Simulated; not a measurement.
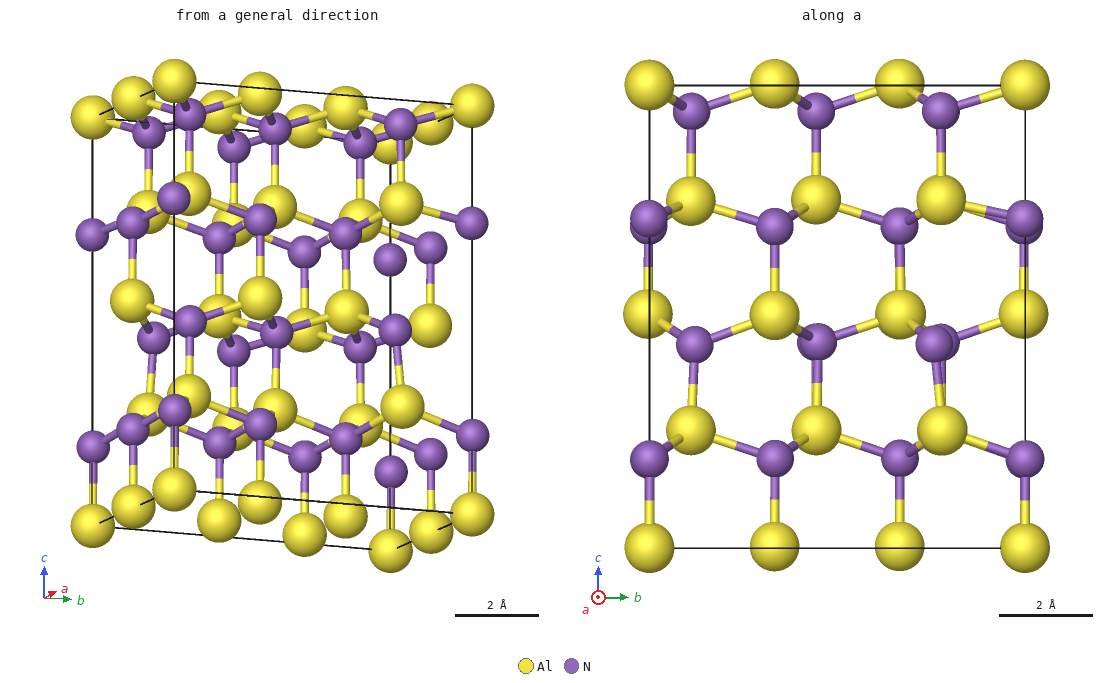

The structure above is drawn in ball-and-stick style and viewed from a general direction and along the a axis. Atoms at the boundary of the cell (the run's own, in a reduced setting) (the box) are drawn once for each face, edge or corner they touch.

The composition is Al$_{23}$N$_{24}$.

### How many neighbours does Al have, and of what kind?

Each Al has four N in a distorted tetrahedral arrangement at about 1.8 to 1.9 Å.

### What is the topology of the bonding, in broad terms?

The bonds build a three-dimensional framework.

Its origin is a structure as deposited in the Crystallography Open Database, repeated into a supercell with a point defect put in. The atoms were relaxed in a fixed cell with DFT, PBE, plane-wave PAW, scalar-relativistic.

Time and hardware: the run behind this (47 atoms in its input) took 5.4 min on 4 threads of Arm Neoverse V1, with a peak memory of 2.8 GiB. The host was shared with other jobs. The program was a development build.
